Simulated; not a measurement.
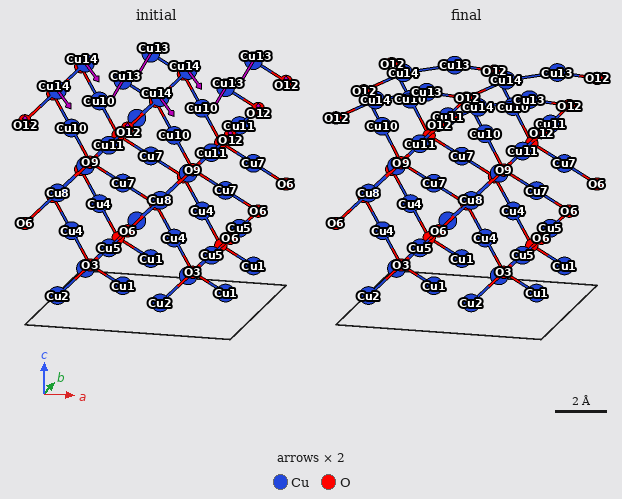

The structure of a slab of composition Cu5O2 (cut from the Pn-3m phase) before (left) and after (right) a constrained relaxation, at one scale. The purple arrows give the displacements, magnified 2 times.

A ball-and-stick model of the 2 × 2 repeat of the cell, outlined in the plane, without the vacuum, seen slightly off an axis.

Case: clean slab, lower half held. The slab is the (1 0 0) face of Cu2O. 6 atoms are held fixed.

All numbers below come from DFT PBEsol, scalar-relativistic, plane waves, PAW. Set-up: plane-wave cutoff 420 eV; k-point mesh 7 × 7 × 1; occupations gaussian; smearing width 0.05 eV; no spin polarisation; dipole correction; atoms relaxed in a fixed cell; force threshold 0.03 eV/Å; at most 70 steps.

Summarise the run.

Answer. The largest moves, 0.55 Å, are those of Cu13 and Cu14. Cu14 goes at 36° to the normal (−c side). By element the largest moves are Cu 0.55 Å, O 0.12 Å. The cell doesn't change. Near-neighbour distances that change, for instance: Cu13–Cu14 2.986 → 2.342 Å, Cu10–Cu13 2.986 → 2.488 Å, O9–Cu10 1.828 → 1.888 Å, O12–Cu13 1.828 → 1.880 Å. Bond angles that change, for instance: Cu13–O12–Cu14 109.5° → 149.8°, Cu10–O12–Cu13 109.5° → 99.0°, Cu10–O12–Cu11 109.5° → 106.3°. The energy falls by 0.901 eV per cell of the calculation in 5 accepted moves (6 points after the start). The largest force component left free by the constraints goes from 0.98 to 0.024 eV/Å. 1 step only repeated the SCF at the same geometry.

Timing: a run of the PBEsol relaxation behind this (14 atoms in its input) took 4.7 min (wall time) on 4 threads of Arm Neoverse V2, with a peak memory of 1.8 GiB. Command: `dft run input.yaml --threads 4 --pin off --max-ram 10240MiB --backend cpu --events-out ev --progress --plain --runs-dir out`. The host was shared, so the time is rough. The program was a development build.
